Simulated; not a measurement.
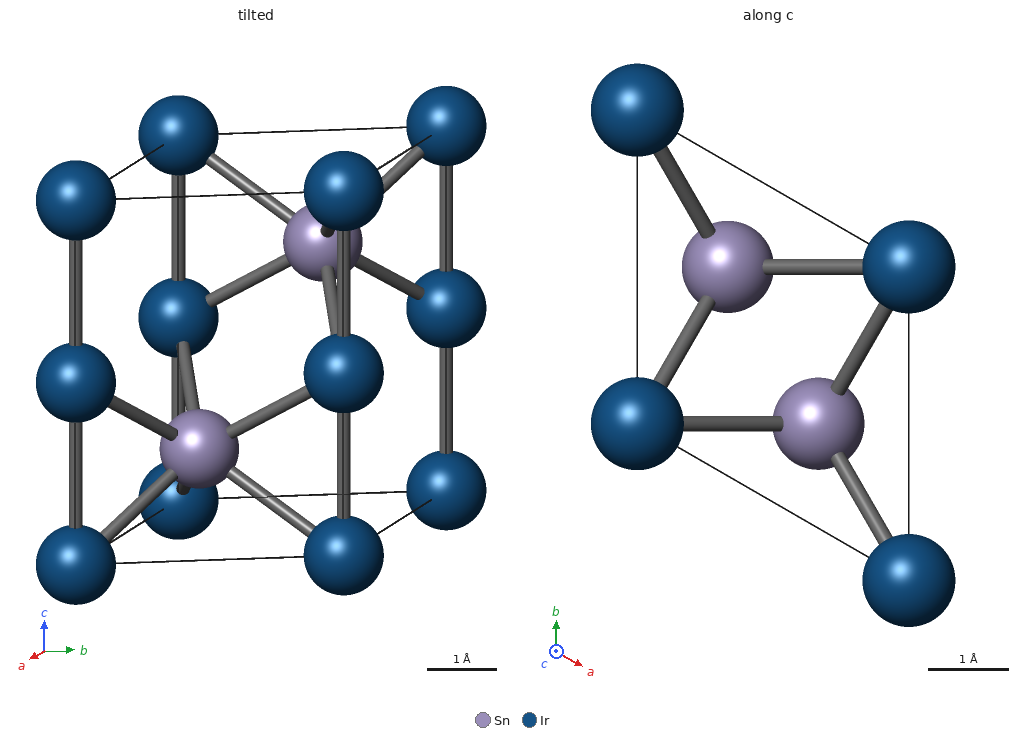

Shown here is a ball-and-stick view of the crystal, taken slightly off an axis and along the c axis. The frame is the conventional unit cell; atoms at its boundary are shown with their periodic copies.

SnIr, space group P6_3/mmc (No. 194), a = 3.96 Å, b = 3.96 Å, c = 5.52 Å, α = 90.00°, β = 90.00°, γ = 120.00°.

Results below were computed with DFT, PAW plane waves, PBE, spin-orbit; the settings were wavefunction cutoff 420 eV, k-points about 0.19 Å⁻¹ apart, Fermi-Dirac smearing of 0.1 eV, no moments seeded, so the run stays non-magnetic, spinor wavefunctions.

Metal or not?

A metal: bands cross the Fermi level.

Which way would the volume go on relaxing?

The computed pressure is 11.7 GPa (compressed: it would expand).

What is drawn is a structure as deposited in the Crystallography Open Database, scaled to 98.3 % of the listed volume; it hasn't been relaxed. It went into a calculation with the program.

At this level of theory the cell isn't at rest (compressed, at 12 GPa), so its distances can differ from those at equilibrium, the more so the softer the solid.

The run behind this (4 atoms in its input) took 29 s (wall time) on 2 threads of AMD EPYC 9R45 (Zen 5), with a peak memory of 1 GiB. Launch command: `dft run input.yaml --threads 2 --pin off --max-ram 5120MiB --backend cpu --events-out ev --progress --plain --runs-dir out`. The host was shared with other jobs. The program was a development build.
